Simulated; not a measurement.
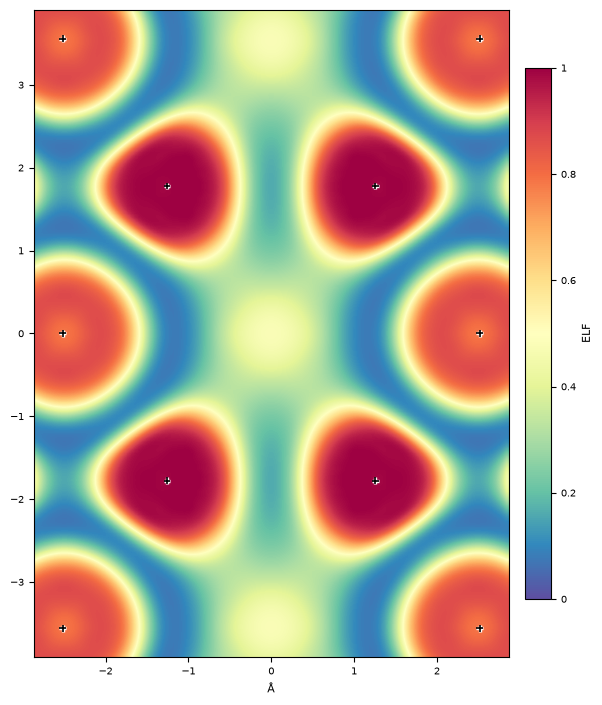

The electron localisation function on a plane through atoms (crosses mark nuclei in the plane).

Level of theory: DFT PBE, scalar-relativistic, plane waves, PAW.

Candidates:
A. LuH2, a = 5.03 Å, b = 5.03 Å, c = 5.03 Å, α = 90.00°, β = 90.00°, γ = 90.00°. Space group Fm-3m; computed without spin polarisation.
B. AlNi, a = 2.89 Å, b = 2.89 Å, c = 2.89 Å, α = 90.00°, β = 90.00°, γ = 90.00°. Space group Pm-3m; computed without spin polarisation.
C. LuHg, a = 3.65 Å, b = 3.65 Å, c = 3.65 Å, α = 90.00°, β = 90.00°, γ = 90.00°. Space group Pm-3m; computed without spin polarisation.

Q: Which system is this?

A: Candidate A: LuH2 on the (110) plane of the conventional cell, which holds Lu and H. Lu–H (2.18 Å): the ELF climbs to about 1 towards the hydrogen.

Run times: 3 timed runs behind this (inputs of 2 to 3 atoms) took 9.8 s to 3.3 min of wall time each, on one thread of AMD EPYC 7571 or Intel Xeon 6975P-C (Granite Rapids). The hosts were shared with other jobs. The program was a development build.
